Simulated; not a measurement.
One cell, run at 5 values of the plane-wave cutoff (density cutoff scaled with it).
System: YTl (Pm-3m, 2 atoms in the cell).
Method: DFT, r2SCAN, PAW with the program's default frozen-core files, scalar-relativistic; 11×11×11 k-mesh, Fermi–Dirac smearing of 0.08 eV.
ΔE is the free energy less its value at the largest setting, 800 eV.
Dashed lines or grey bands mark the tolerance: 1 meV/atom.
Values: 250 eV, 300 eV, 350 eV, 500 eV and 800 eV.

> How do the results converge (to 1 meV/atom)?

The free energy at the last setting but one, 500 eV, is still more than 1 meV/atom from the largest setting's value, so the scan doesn't show it converged. It is off by 470 meV/atom at 250 eV, 5.9 meV/atom at 350 eV and 1.5 meV/atom at 500 eV (always above it). The smaller bases give higher energies, which fall towards the limit as the basis grows.

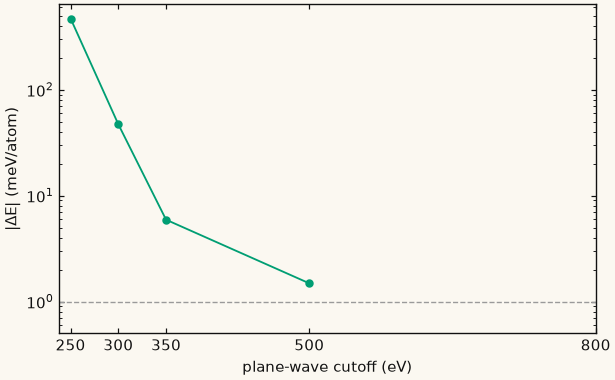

Cost: 5 timed runs behind this (inputs of 2 atoms) needed 3.3 to 10 s of wall time each (median 4.9 s), on one thread (processor not recorded). The program was a development build.
